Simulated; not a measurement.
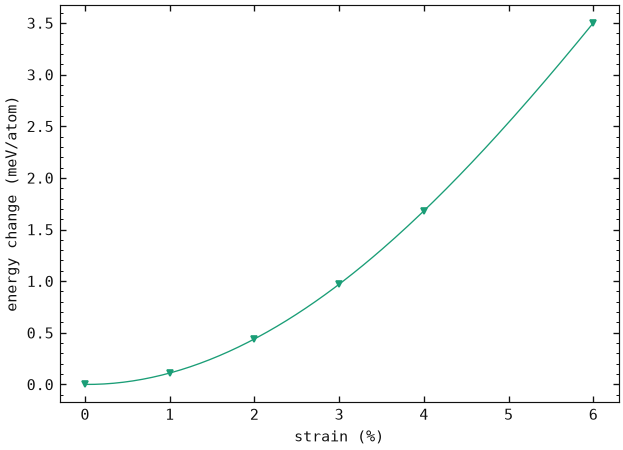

How it was computed, with an electronic-structure code: energy, stress and cell of a relaxed crystal along a series of strains, atoms and what the cell freedom names relaxed within the symmetry; plane waves with PAW datasets, Γ-centred k mesh; energies extrapolated to zero smearing. Level: PBE with D3(BJ), no spin polarisation.

```
       setting                                                  value
   wave cutoff                                                 420 eV
        k mesh                                                12×12×4
   occupations                                               Gaussian
smearing width                                                0.02 eV
   strain kind                                               shear ca
  cell freedom  cell held, c moved along a by strain times its height
```

The given structure:
```xyz
6
Lattice="3.1493 0.0000 0.0000 -1.5746 2.7274 0.0000 0.0000 0.0000 12.0939" Properties=species:S:1:pos:R:3 pbc="T T T"
Mo    1.5746    0.9091    3.0208
Mo    0.0000    1.8182    9.0730
S     0.0000    1.8182    4.5867
S     1.5746    0.9091   10.6389
S     0.0000    1.8182    1.4550
S     1.5746    0.9091    7.5072
```

Figure. Energy change against strain for MoS₂, space group P-3m1 (No. 164).

The energy change rises from 0.00 meV/atom at strain 0 % to 3.50 meV/atom at 6 %.

Wall-clock times with 6 atoms in the input: PBE+D3(BJ) single point, 9.6 s on one thread of Arm Neoverse V2; PBE+D3(BJ) relaxation (5 runs), 99 s to 2.9 min each on one thread of Intel Xeon Platinum 8488C (Sapphire Rapids). The times give a sense of scale, and aren't a controlled comparison. The hosts were shared, and the program was a development build.
